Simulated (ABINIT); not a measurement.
# Optical-spectrum calculation, with input and output: ScAl$_{3}$ (part 2 of 2)

Continued. System: ScAl$_{3}$ (Pm-3m, 4 atoms in the cell). Method: Kohn-Sham DFT of a periodic cell, LDA, PseudoDojo NC SR LDA v0.4.1 standard, no spin polarisation (ABINIT 10.8.3); cutoff 952.4 eV, 12×12×12 k-mesh, Gaussian smearing of 0.1 eV. The structure derives from a Materials Project entry.

Geometry of the input (Å; fractional positions):
```
4.0878  0.0000  0.0000
0.0000  4.0878  0.0000
0.0000  0.0000  4.0878
Sc 0.0000  0.0000  0.0000
Al 0.5000  0.5000  0.0000
Al 0.0000  0.5000  0.5000
Al 0.5000  0.0000  0.5000
```

### What the program printed, continued
```
--- !ResultsGS
iteration_state: {dtset: 1, }
comment   : Summary of ground state results
lattice_vectors:
- [  7.7248349,   0.0000000,   0.0000000, ]
- [  0.0000000,   7.7248349,   0.0000000, ]
- [  0.0000000,   0.0000000,   7.7248349, ]
lattice_lengths: [   7.72483,    7.72483,    7.72483, ]
lattice_angles: [ 90.000,  90.000,  90.000, ] # degrees, (23, 13, 12)
lattice_volume:   4.6096464E+02
convergence: {deltae: -3.020E-12, res2:  1.257E-13, residm:  4.079E-04, diffor: null, }
etotal    :  -5.55252703E+01
entropy   :   0.00000000E+00
fermie    :   2.97375701E-01
cartesian_stress_tensor: # hartree/bohr^3
- [  1.37450137E-04,   0.00000000E+00,   0.00000000E+00, ]
- [  0.00000000E+00,   1.37450137E-04,   0.00000000E+00, ]
- [  0.00000000E+00,   0.00000000E+00,   1.37450137E-04, ]
pressure_GPa:  -4.0439E+00
xred      :
- [  0.0000E+00,   0.0000E+00,   0.0000E+00, Sc]
- [  5.0000E-01,   5.0000E-01,   0.0000E+00, Al]
- [  0.0000E+00,   5.0000E-01,   5.0000E-01, Al]
- [  5.0000E-01,   0.0000E+00,   5.0000E-01, Al]
cartesian_forces: # hartree/bohr
- [ -0.00000000E+00,  -0.00000000E+00,  -0.00000000E+00, ]
- [ -0.00000000E+00,  -0.00000000E+00,  -0.00000000E+00, ]
- [ -0.00000000E+00,  -0.00000000E+00,  -0.00000000E+00, ]
- [ -0.00000000E+00,  -0.00000000E+00,  -0.00000000E+00, ]
force_length_stats: {min:   0.00000000E+00, max:   0.00000000E+00, mean:   0.00000000E+00, }
...

 Integrated electronic density in atomic spheres:
 ------------------------------------------------
 Atom  Sphere_radius  Integrated_density
    1        2.00000          8.56423673
    2        2.00000          0.91809497
    3        2.00000          0.91809497
    4        2.00000          0.91809497
================================================================================

 ----iterations are completed or convergence reached----

 Mean square residual over all n,k,spin=   24.240E-07; max=  40.791E-05
 reduced coordinates (array xred) for    4 atoms
       0.000000000000      0.000000000000      0.000000000000
       0.500000000000      0.500000000000      0.000000000000
       0.000000000000      0.500000000000      0.500000000000
       0.500000000000      0.000000000000      0.500000000000
 rms dE/dt=  0.0000E+00; max dE/dt=  0.0000E+00; dE/dt below (all hartree)
    1       0.000000000000      0.000000000000      0.000000000000
    2       0.000000000000      0.000000000000      0.000000000000
    3       0.000000000000      0.000000000000      0.000000000000
    4       0.000000000000      0.000000000000      0.000000000000

 cartesian coordinates (angstrom) at end:
    1      0.00000000000000     0.00000000000000     0.00000000000000
    2      2.04390328500000     2.04390328500000     0.00000000000000
    3      0.00000000000000     2.04390328500000     2.04390328500000
    4      2.04390328500000     0.00000000000000     2.04390328500000

 cartesian forces (hartree/bohr) at end:
    1     -0.00000000000000    -0.00000000000000    -0.00000000000000
    2     -0.00000000000000    -0.00000000000000    -0.00000000000000
    3     -0.00000000000000    -0.00000000000000    -0.00000000000000
    4     -0.00000000000000    -0.00000000000000    -0.00000000000000
 frms,max,avg= 0.0000000E+00 0.0000000E+00   0.000E+00  0.000E+00  0.000E+00 h/b

 cartesian forces (eV/Angstrom) at end:
    1     -0.00000000000000    -0.00000000000000    -0.00000000000000
    2     -0.00000000000000    -0.00000000000000    -0.00000000000000
    3     -0.00000000000000    -0.00000000000000    -0.00000000000000
    4     -0.00000000000000    -0.00000000000000    -0.00000000000000
 frms,max,avg= 0.0000000E+00 0.0000000E+00   0.000E+00  0.000E+00  0.000E+00 e/A
 length scales=  7.724834872986  7.724834872986  7.724834872986 bohr
              =  4.087806570000  4.087806570000  4.087806570000 angstroms
 Fermi (or HOMO) energy (hartree) =   0.29738   Average Vxc (hartree)=  -0.38003
 Eigenvalues (hartree) for nkpt=  56  k points:
 kpt#   1, nband= 14, wtk=  0.00463, kpt=  0.0417  0.0417  0.0417 (reduced coord)
  -1.48492   -0.71245   -0.71245   -0.71245   -0.06841    0.19154    0.19154    0.22532
   0.24169    0.24169    0.34170    0.34170    0.34509    0.35405
      occupation numbers for kpt#   1
   2.00000    2.00000    2.00000    2.00000    2.00000    2.00000    2.00000    2.00000
   2.00000    2.00000    0.00000    0.00000    0.00000    0.00000
 prteigrs : prtvol=0 or 1, do not print more k-points.

--- !EnergyTerms
iteration_state     : {dtset: 1, }
comment             : Components of total free energy in Hartree
kinetic             :  2.05605642865687E+01
hartree             :  1.42756869658571E+01
xc                  : -1.14295331314900E+01
Ewald energy        : -3.66813959282227E+01
psp_core            :  6.67478218794958E-01
local_psp           : -4.62832931772826E+01
non_local_psp       :  3.36549166207955E+00
internal            : -5.55250011036950E+01
'-kT*entropy'       : -2.69211944094746E-04
total_energy        : -5.55252703156391E+01
total_energy_eV     : -1.51091957697136E+03
band_energy         : -5.36428262591091E+00
...

 Cartesian components of stress tensor (hartree/bohr^3)
  sigma(1 1)=  1.37450137E-04  sigma(3 2)=  0.00000000E+00
  sigma(2 2)=  1.37450137E-04  sigma(3 1)=  0.00000000E+00
  sigma(3 3)=  1.37450137E-04  sigma(2 1)=  0.00000000E+00

-Cartesian components of stress tensor (GPa)         [Pressure= -4.0439E+00 GPa]
- sigma(1 1)=  4.04392265E+00  sigma(3 2)=  0.00000000E+00
- sigma(2 2)=  4.04392265E+00  sigma(3 1)=  0.00000000E+00
- sigma(3 3)=  4.04392265E+00  sigma(2 1)=  0.00000000E+00

================================================================================
== DATASET  2 ==================================================================

--- !DatasetInfo
iteration_state: {dtset: 2, }
dimensions: {natom: 4, nkpt: 56, mband: 22, nsppol: 1, nspinor: 1, nspden: 1, mpw: 4611, }
cutoff_energies: {ecut:  35.0, pawecutdg:  -1.0, }
electrons: {nelect:   2.00000000E+01, charge:   0.00000000E+00, occopt:   7.00000000E+00, tsmear:   3.67493222E-03, }
meta: {optdriver: 0, ionmov: 0, optcell: 0, iscf: -3, paral_kgb: 0, }
...

 mkfilename : getden/=0, take file _DEN from output of DATASET   1.

 Exchange-correlation functional for the present dataset will be:
  LDA: Perdew-Wang 92 LSD fit to Ceperley-Alder data - ixc=7
  J.P.Perdew and Y.Wang, PRB 45, 13244 (1992)

 Real(R)+Recip(G) space primitive vectors, cartesian coordinates (Bohr,Bohr^-1):
 R(1)=  7.7248349  0.0000000  0.0000000  G(1)=  0.1294526  0.0000000  0.0000000
 R(2)=  0.0000000  7.7248349  0.0000000  G(2)=  0.0000000  0.1294526  0.0000000
 R(3)=  0.0000000  0.0000000  7.7248349  G(3)=  0.0000000  0.0000000  0.1294526
 Unit cell volume ucvol=  4.6096464E+02 bohr^3
 Angles (23,13,12)=  9.00000000E+01  9.00000000E+01  9.00000000E+01 degrees

 getcut: wavevector=  0.0000  0.0000  0.0000  ngfft=  45  45  45
         ecut(hartree)=     35.000   => boxcut(ratio)=   2.13877
--------------------------------------------------------------------------------

================================================================================

--- !BeginCycle
iteration_state: {dtset: 2, }
solver: {iscf: -3, nstep: 120, nline: 4, wfoptalg: 0, }
tolerances: {tolwfr: 1.00E-12, }
...

     iter   Etot(hartree)      deltaE(h)  residm     vres2
 Non-SCF case, kpt    1 (  0.04167  0.04167  0.04167), residuals and eigenvalues=
  2.94E-13  2.58E-13  6.19E-13  2.30E-13  4.49E-13  4.26E-13  2.08E-13  1.94E-13
  7.50E-13  6.58E-13  8.58E-13  4.31E-13  7.56E-13  5.83E-13  3.56E-13  9.77E-13
  8.68E-13  7.76E-13  9.98E-13  6.27E-09  4.92E-08  2.00E-06
 -1.4849E+00 -7.1245E-01 -7.1245E-01 -7.1245E-01 -6.8407E-02  1.9154E-01
  1.9154E-01  2.2532E-01  2.4169E-01  2.4169E-01  3.4170E-01  3.4170E-01
  3.4509E-01  3.5405E-01  4.5850E-01  4.5850E-01  4.9093E-01  4.9908E-01
  4.9908E-01  5.6308E-01  5.8691E-01  5.8691E-01
 prteigrs : prtvol=0 or 1, do not print more k-points.

--- !ResultsGS
iteration_state: {dtset: 2, }
comment   : Summary of ground state results
lattice_vectors:
- [  7.7248349,   0.0000000,   0.0000000, ]
- [  0.0000000,   7.7248349,   0.0000000, ]
- [  0.0000000,   0.0000000,   7.7248349, ]
lattice_lengths: [   7.72483,    7.72483,    7.72483, ]
lattice_angles: [ 90.000,  90.000,  90.000, ] # degrees, (23, 13, 12)
lattice_volume:   4.6096464E+02
convergence: {deltae:  0.000E+00, res2:  0.000E+00, residm:  9.998E-13, diffor:  0.000E+00, }
etotal    :  -5.55252703E+01
entropy   :   0.00000000E+00
fermie    :   2.97375701E-01
cartesian_stress_tensor: null
pressure_GPa: null
xred      :
- [  0.0000E+00,   0.0000E+00,   0.0000E+00, Sc]
- [  5.0000E-01,   5.0000E-01,   0.0000E+00, Al]
- [  0.0000E+00,   5.0000E-01,   5.0000E-01, Al]
- [  5.0000E-01,   0.0000E+00,   5.0000E-01, Al]
cartesian_forces: null
force_length_stats: {min: null, max: null, mean: null, }
...

 Integrated electronic density in atomic spheres:
 ------------------------------------------------
 Atom  Sphere_radius  Integrated_density
    1        2.00000          8.56423661
    2        2.00000          0.91809497
    3        2.00000          0.91809497
    4        2.00000          0.91809497
================================================================================

 ----iterations are completed or convergence reached----

 Mean square residual over all n,k,spin=   55.829E-14; max=  99.980E-14
 reduced coordinates (array xred) for    4 atoms
       0.000000000000      0.000000000000      0.000000000000
       0.500000000000      0.500000000000      0.000000000000
       0.000000000000      0.500000000000      0.500000000000
       0.500000000000      0.000000000000      0.500000000000

 cartesian coordinates (angstrom) at end:
    1      0.00000000000000     0.00000000000000     0.00000000000000
    2      2.04390328500000     2.04390328500000     0.00000000000000
    3      0.00000000000000     2.04390328500000     2.04390328500000
    4      2.04390328500000     0.00000000000000     2.04390328500000
 length scales=  7.724834872986  7.724834872986  7.724834872986 bohr
              =  4.087806570000  4.087806570000  4.087806570000 angstroms
 Eigenvalues (hartree) for nkpt=  56  k points:
 kpt#   1, nband= 22, wtk=  0.00463, kpt=  0.0417  0.0417  0.0417 (reduced coord)
  -1.48492   -0.71245   -0.71245   -0.71245   -0.06841    0.19154    0.19154    0.22532
   0.24169    0.24169    0.34170    0.34170    0.34509    0.35405    0.45850    0.45850
   0.49093    0.49908    0.49908    0.56308    0.58691    0.58691
      occupation numbers for kpt#   1
   2.00000    2.00000    2.00000    2.00000    2.00000    2.00000    2.00000    2.00000
   2.00000    2.00000    0.00000    0.00000    0.00000    0.00000    0.00000    0.00000
   0.00000    0.00000    0.00000    0.00000    0.00000    0.00000
 prteigrs : prtvol=0 or 1, do not print more k-points.

--- !EnergyTerms
iteration_state     : {dtset: 2, }
comment             : Components of total free energy in Hartree
kinetic             :  2.05605637854515E+01
hartree             :  1.42756869658571E+01
xc                  : -1.14295331314900E+01
Ewald energy        : -3.66813959282227E+01
psp_core            :  6.67478218794958E-01
local_psp           : -4.62832931772826E+01
non_local_psp       :  3.36549194893988E+00
internal            : -5.55250013179519E+01
'-kT*entropy'       : -2.69211954545695E-04
total_energy        : -5.55252705299065E+01
...

--- !EnergyTermsDC
iteration_state     : {dtset: 2, }
comment             : '"Double-counting" decomposition of free energy'
band_energy         : -5.36428260601929E+00
Ewald energy        : -3.66813959282227E+01
psp_core            :  6.67478218794958E-01
xc_dc               : -1.41468007882385E+01
internal            : -5.55250011036855E+01
'-kT*entropy'       : -2.69211954545695E-04
total_energy_dc     : -5.55252703156401E+01
...

================================================================================
== DATASET  3 ==================================================================

--- !DatasetInfo
iteration_state: {dtset: 3, }
dimensions: {natom: 4, nkpt: 56, mband: 18, nsppol: 1, nspinor: 1, nspden: 1, mpw: 4611, }
cutoff_energies: {ecut:  35.0, pawecutdg:  -1.0, }
electrons: {nelect:   2.00000000E+01, charge:   0.00000000E+00, occopt:   7.00000000E+00, tsmear:   3.67493222E-03, }
meta: {optdriver: 8, wfk_task: 7, }
...

 mkfilename : getwfk/=0, take file _WFK from output of DATASET   2.

 Exchange-correlation functional for the present dataset will be:
  LDA: Perdew-Wang 92 LSD fit to Ceperley-Alder data - ixc=7
  J.P.Perdew and Y.Wang, PRB 45, 13244 (1992)

--------------------------------------------------------------------------------

 Computation of velocity matrix elements (DDK)

 Parameters extracted from the Abinit header:
    ecut:     35.0
    nkpt:    1728
    mband:   22
    nsppol:  1
    nspinor: 1
    useylm:  0
    inclvkb: 2
    bmin: 1, bmax: 22
    Computing diagonal and off-diagonal matrix elements
    Between band index bmin: 1, bmax: 22

== END DATASET(S) ==============================================================
================================================================================

 -outvars: echo values of variables after computation  --------
            acell      7.7248348730E+00  7.7248348730E+00  7.7248348730E+00 Bohr
           etotal1    -5.5525270316E+01
           etotal2    -5.5525270316E+01
           etotal3     0.0000000000E+00
            fcart1    -0.0000000000E+00 -0.0000000000E+00 -0.0000000000E+00
                      -0.0000000000E+00 -0.0000000000E+00 -0.0000000000E+00
                      -0.0000000000E+00 -0.0000000000E+00 -0.0000000000E+00
                      -0.0000000000E+00 -0.0000000000E+00 -0.0000000000E+00
            fcart3     0.0000000000E+00  0.0000000000E+00  0.0000000000E+00
                       0.0000000000E+00  0.0000000000E+00  0.0000000000E+00
                       0.0000000000E+00  0.0000000000E+00  0.0000000000E+00
                       0.0000000000E+00  0.0000000000E+00  0.0000000000E+00
           strten1     1.3745013717E-04  1.3745013717E-04  1.3745013717E-04
                       0.0000000000E+00  0.0000000000E+00  0.0000000000E+00
           strten3     0.0000000000E+00  0.0000000000E+00  0.0000000000E+00
                       0.0000000000E+00  0.0000000000E+00  0.0000000000E+00
           xangst      0.0000000000E+00  0.0000000000E+00  0.0000000000E+00
                       2.0439032850E+00  2.0439032850E+00  0.0000000000E+00
                       0.0000000000E+00  2.0439032850E+00  2.0439032850E+00
                       2.0439032850E+00  0.0000000000E+00  2.0439032850E+00
             xred      0.0000000000E+00  0.0000000000E+00  0.0000000000E+00
                       5.0000000000E-01  5.0000000000E-01  0.0000000000E+00
                       0.0000000000E+00  5.0000000000E-01  5.0000000000E-01
                       5.0000000000E-01  0.0000000000E+00  5.0000000000E-01
 Calculation completed.
```

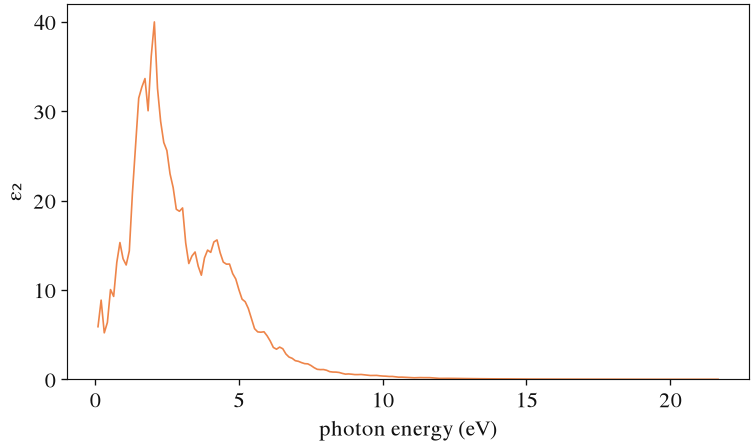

Figure 1. Imaginary part of the dielectric function (first component that the program prints). The highest peak, 40.0, lies at 2.07 eV.

Cost: the ABINIT run behind this (4 atoms in its input) took 9.7 min on one thread of Arm Neoverse V1. The host was shared with other jobs, which can slow a run.
